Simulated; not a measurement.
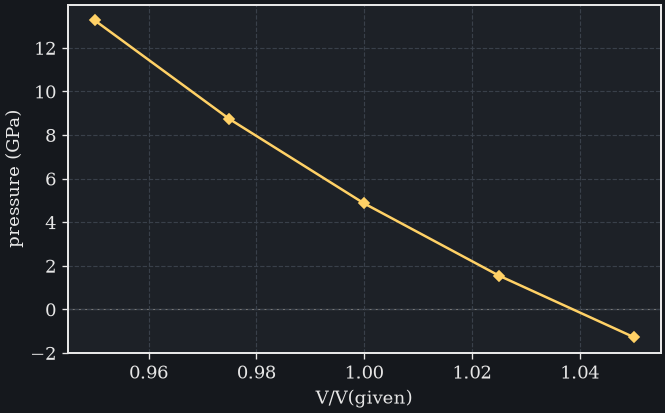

The plot gives the computed pressure against V/V(given) for ZnAu, space group Pm-3m (No. 221).

The given structure:
```
CELL_PARAMETERS angstrom
3.14700 0.00000 0.00000
0.00000 3.14700 0.00000
0.00000 0.00000 3.14700
ATOMIC_POSITIONS crystal
Zn 0.50000 0.50000 0.50000
Au 0.00000 0.00000 0.00000
```

Computed with an electronic-structure code: periodic Kohn-Sham DFT of a crystal at fixed atoms, scaled to the stated factor times the given cell; pressure positive in compression. Level: PBE, no spin-orbit coupling.

- method: frozen-core PAW
- relativity: scalar
- k mesh: 12×12×12
- occupations: Fermi–Dirac
- smearing width: 0.05 eV
- wave cutoff: 420 eV
- PAW set: soft_2

V(given) is 15.58 Å³/atom.

**Read off the course of the pressure.**

It falls from 13.3 GPa at V/V(given) 0.950 to −1.3 GPa at 1.050, and changes sign near 1.039.

**What does the calculation give for the volume at zero pressure from a fit of the pressures?**

16.2 Å³/atom.

**What does the calculation give for the bulk modulus from that fit?**

116 GPa.

Keep in mind: no spin-orbit coupling on heavy atoms.

Cost: 5 timed runs behind this (inputs of 2 atoms) took 5.2 to 68 s of wall time each (median 7.3 s), on one thread (processor not recorded). The program was a development build.
